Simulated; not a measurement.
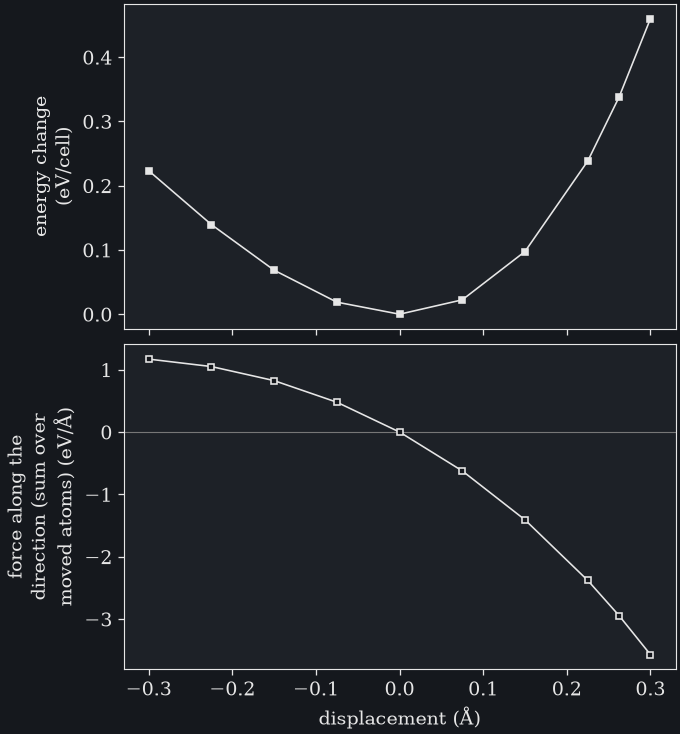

The picture above shows the energy change and force along the direction (sum over moved atoms) against displacement for BeTe, space group F-43m (No. 216).

The given structure:
```yaml
crystal:
  lattice:
    - [0.00000, 2.77000, 2.77000]
    - [2.77000, 0.00000, 2.77000]
    - [2.77000, 2.77000, 0.00000]
  atoms:
    - { symbol: Be, position: [0.00000, 0.00000, 0.00000] }
    - { symbol: Te, position: [0.75000, 0.75000, 0.75000] }
```

How it was computed, with an electronic-structure code: all atoms of one element of a crystal moved along a line, all else fixed, by plane-wave density functional theory with PAW datasets, free energies less that of the undisturbed cell; scalar-relativistic. Level: LDA, no spin polarisation.

```
       setting                                             value
   wave cutoff                                            420 eV
        k mesh                                             8×8×8
   occupations                                          Gaussian
smearing width                                           0.05 eV
       k shift                            (0, 0, 0) (mesh steps)
         start                                          as given
 moved element                                                Te
     direction  (0.5774, 0.5774, 0.5774) (Cartesian unit vector)
```

Question: Is the given structure stable along this path?

Answer: Yes: the energy rises on both sides of the starting structure, which is therefore a minimum along this path.

Question: Read off the course of the force along the direction (sum over moved atoms).

Answer: It falls from 1.17 eV/Å at displacement −0.3000 Å to −3.57 eV/Å at 0.3000 Å, and changes sign near 0.000 Å.

Limits of the calculation: reference crystal is not relaxed.

The computed values:

| displacement (Å) | energy change (eV/cell) | force along the direction (sum over moved atoms) (eV/Å) |
| --- | --- | --- |
| −0.3000 | 0.2233 | 1.17 |
| −0.2250 | 0.1395 | 1.05 |
| −0.1500 | 0.0685 | 0.82 |
| −0.0750 | 0.0188 | 0.48 |
| 0.0000 | 0.0000 | 0.00 |
| 0.0750 | 0.0224 | −0.62 |
| 0.1500 | 0.0976 | −1.41 |
| 0.2250 | 0.2383 | −2.38 |
| 0.2625 | 0.3380 | −2.94 |
| 0.3000 | 0.4599 | −3.57 |

Cost: 10 of the runs behind this (LDA single point; inputs of 2 atoms) took 0.74 to 1.9 s of wall time each (median 1.4 s), on one thread (processor not recorded). Launch command: `dft run input.yaml --threads 1 --pin off --max-ram 1228MiB --backend cpu --events-out ev --progress --plain --runs-dir out`. The program was a development build.
